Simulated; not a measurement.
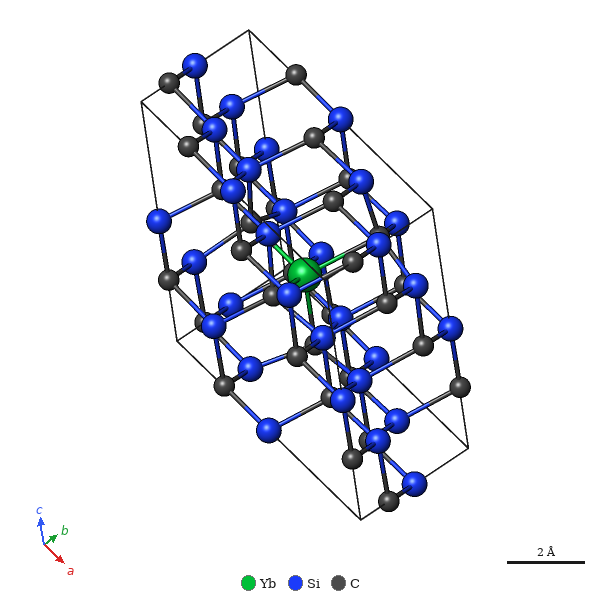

Figure: ball-and-stick view slightly off an axis. The wireframe shows the supercell. The host is SiC, in a cell of 32 sites, and the cell carries a charge of -2.

> Identify the point defect.

Ytterbium on a silicon site (a substitutional impurity). It is bonded to four C in a tetrahedral arrangement at about 2.2 Å.

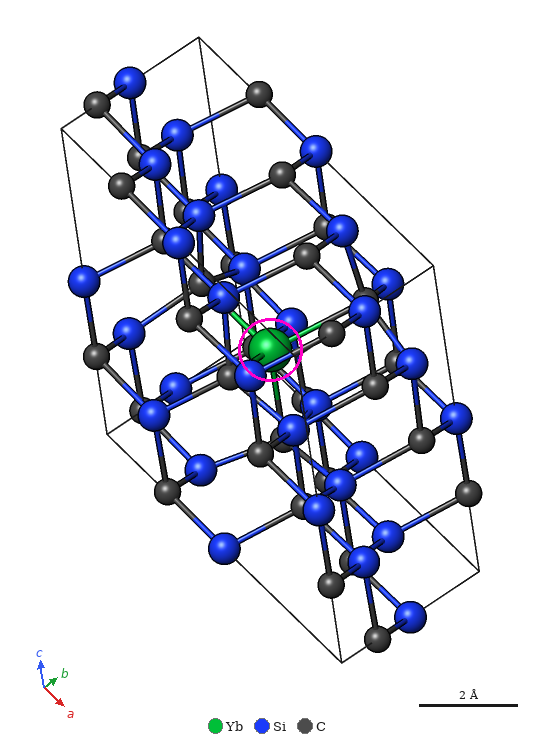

The same cell with a ring at the defect's site.

The atoms were relaxed in the host's cell with DFT PBE+U, scalar-relativistic, plane waves, PAW.

Timing: the PBE+U relaxation behind this (32 atoms in its input) took 5.9 s of wall time on 8 threads of Arm Neoverse V2, with a peak memory of 1.3 GiB. The machine was shared, and the program was a development build.
